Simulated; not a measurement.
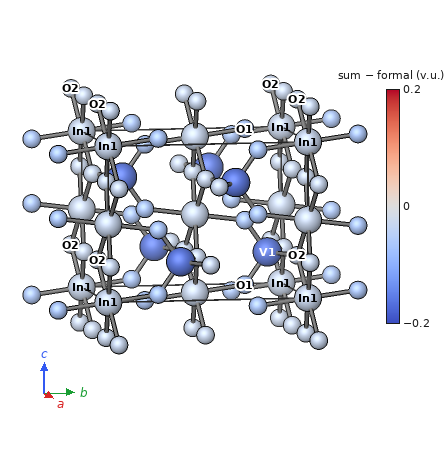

Atoms of VInO4 (Cmcm) coloured by their computed bond-valence sum less the size of their formal valence (view slightly off an axis).

Bond valence s = exp((R0 − d)/b), R0 fitted to published crystal structures with b = 0.37 Å; R0 in Å: V5+–O 1.789; In3+–O 1.892.

Source of the atomic positions: a calculation's input that goes back to an entry of the Crystallography Open Database (an earlier step may have relaxed or displaced it).

```xyz
24
Lattice="5.7650 0.0000 0.0000 0.0000 8.5420 0.0000 0.0000 0.0000 6.5920" Properties=species:S:1:pos:R:3 pbc="T T T"
V     2.8825    7.3682    1.6480
V     2.8825    1.1738    4.9440
In    0.0000    0.0000    0.0000
In    0.0000    0.0000    3.2960
O     2.8825    6.4091    0.2861
O     2.8825    2.1329    3.5821
O     2.8825    2.1329    6.3059
O     2.8825    6.4091    3.0099
O     4.3774    8.3601    1.6480
O     1.3876    0.1819    4.9440
O     4.3774    0.1819    4.9440
O     1.3876    8.3601    1.6480
V     0.0000    3.0972    1.6480
V     0.0000    5.4448    4.9440
In    2.8825    4.2710    0.0000
In    2.8825    4.2710    3.2960
O     0.0000    2.1381    0.2861
O     0.0000    6.4039    3.5821
O     0.0000    6.4039    6.3059
O     0.0000    2.1381    3.0099
O     1.4949    4.0891    1.6480
O     4.2701    4.4529    4.9440
O     1.4949    4.4529    4.9440
O     4.2701    4.0891    1.6480
```

Site labels: V1 at 0.500, 0.863, 0.250; In1 at 0.000, 0.000, 0.000; O1 at 0.500, 0.750, 0.043; O2 at 0.759, 0.979, 0.250.

**Which site departs most from its formal valence?**

V1, whose sum is 4.84 against 5: it is underbonded, its bonds being long for the ion.

**Give the sums of all sites.**

```
site              x, y, z  formal valence  bond-valence sum  difference
  V1  0.500, 0.863, 0.250              +5              4.84       -0.16
 In1  0.000, 0.000, 0.000              +3              2.97       -0.03
  O1  0.500, 0.750, 0.043              −2              1.93       -0.07
  O2  0.759, 0.979, 0.250              −2              1.97       -0.03
```

**Is the structure strained by this measure?**

The global instability index (root mean square of the differences over all atoms) is 0.08 v.u.: little strain. The cell was not relaxed for this table, and a volume that is off by a few per cent shifts all sums together.

Run time: the r2SCAN single point behind this (12 atoms in its input) needed 41 s of wall time on 2 threads of Arm Neoverse V1, with a peak memory of 0.96 GiB. The command was `dft run input.yaml --threads 2 --pin off --max-ram 3584MiB --backend cpu --events-out ev --progress --plain --runs-dir out`. The host was shared, and the program was a development build.
